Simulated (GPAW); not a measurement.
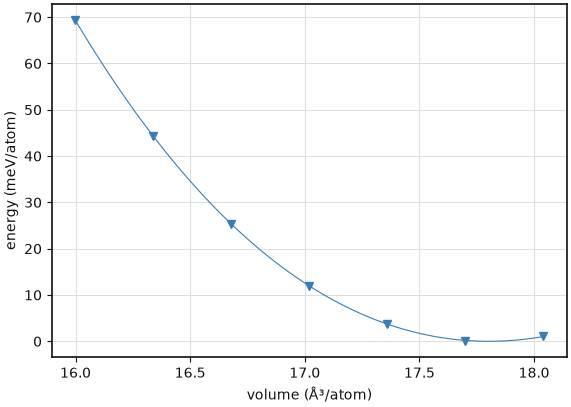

The figure shows the energy against volume for Ti, space group P6/mmm (No. 191).

Starting cell:
```
Ti
1.0
     4.56737    0.00000    0.00000
    -2.28369    3.95546    0.00000
     0.00000    0.00000    2.82624
Ti
3
Direct
  0.66667 0.33333 0.50000
  0.33333 0.66667 0.50000
  0.00000 0.00000 0.00000
```

Computed with GPAW 26.7.0: PAW DFT in plane waves, on a grid or in atomic orbitals, no spin polarisation; energies at scaled volumes of the given cell, shape and fractions fixed, counted from the fit's minimum, third-order Birch-Murnaghan fit. Level: vdW-DF.

- k mesh: 5×5×7
- occupations: Fermi–Dirac
- smearing width: 0.05 eV
- potentials: GPAW PAW data sets (gpaw data 1.2.1)
- wave cutoff: 600 eV
- program settings: basis pw

This calculation gives: equilibrium volume 17.80 Å³/atom and bulk modulus 104 GPa.

Now the level changes from vdW-DF to LDA, Hubbard U: Ti d 4.5 eV. What happens?

The equilibrium volume falls from 17.80 to 17.14 Å³/atom (−3.7 %) and the bulk modulus rises from 104 to 129 GPa (+24 %).

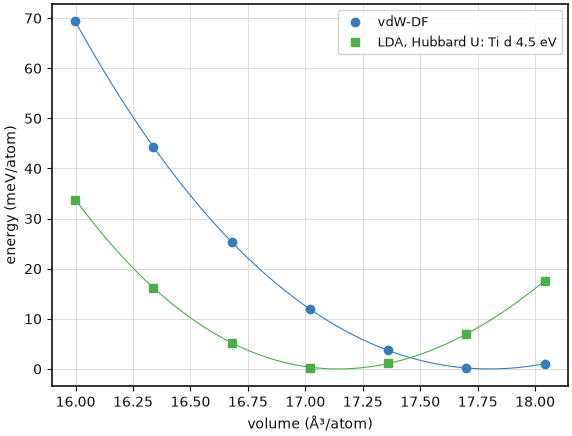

The two results together.

For vdW-DF, limits of the calculation: shape and atomic fractions are frozen while scaling, which makes layered, chain and framework solids too stiff.

For LDA, Hubbard U: Ti d 4.5 eV, limits of the calculation: shape and atomic fractions are frozen while scaling, which makes layered, chain and framework solids too stiff.

V0 and the bulk modulus come from third-order Birch–Murnaghan fits.

Wall-clock times with 3 atoms in the input: vdW-DF equation of state, 3.4 min; LDA+U equation of state, 3.9 min. They ran on one thread of Arm Neoverse V1. The times give a sense of scale, and aren't a controlled comparison. The hosts were shared with other jobs, which can slow a run.
